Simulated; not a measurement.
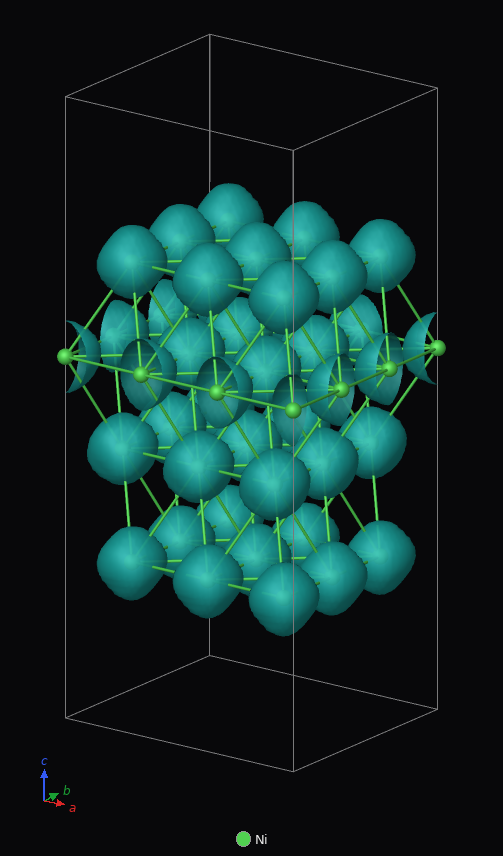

*Ni (slab). Isosurface of the spin density (up minus down) at +0.1 e/Å³ (teal), seen slightly off an axis. Sticks mark near contacts.*

Spin-polarised.

The calculation used DFT PBEsol, scalar-relativistic, plane waves, PAW.

```cif
data_structure
_symmetry_space_group_name_H-M 'P 1'
_symmetry_Int_Tables_number 1
_cell_length_a 2.4488
_cell_length_b 2.4488
_cell_length_c 22.9984
_cell_angle_alpha 90.000
_cell_angle_beta 90.000
_cell_angle_gamma 120.000
_cell_volume 119.44
loop_
_atom_site_label
_atom_site_type_symbol
_atom_site_fract_x
_atom_site_fract_y
_atom_site_fract_z
_atom_site_occupancy
Ni1 Ni 0.66667 0.33333 0.36959 1
Ni2 Ni 0.33333 0.66667 0.45653 1
Ni3 Ni 0.00000 0.00000 0.54298 1
Ni4 Ni 0.66667 0.33333 0.62877 1
```

Where is the spin, and how is it ordered?

Answer. The largest spin moments sit on Ni: +0.7 μB (×4) in one cell of 4 atoms: parallel main moments (a ferromagnetic arrangement) in this solution. The cell of the calculation (4 atoms) carries 2.6 μB of net spin moment.

A run of the PBEsol relaxation behind this (4 atoms in its input) took 22 s (wall time) on 2 threads of Intel Xeon 6975P-C (Granite Rapids), with a peak memory of 0.53 GiB. The host was shared with other jobs. The program was a development build.
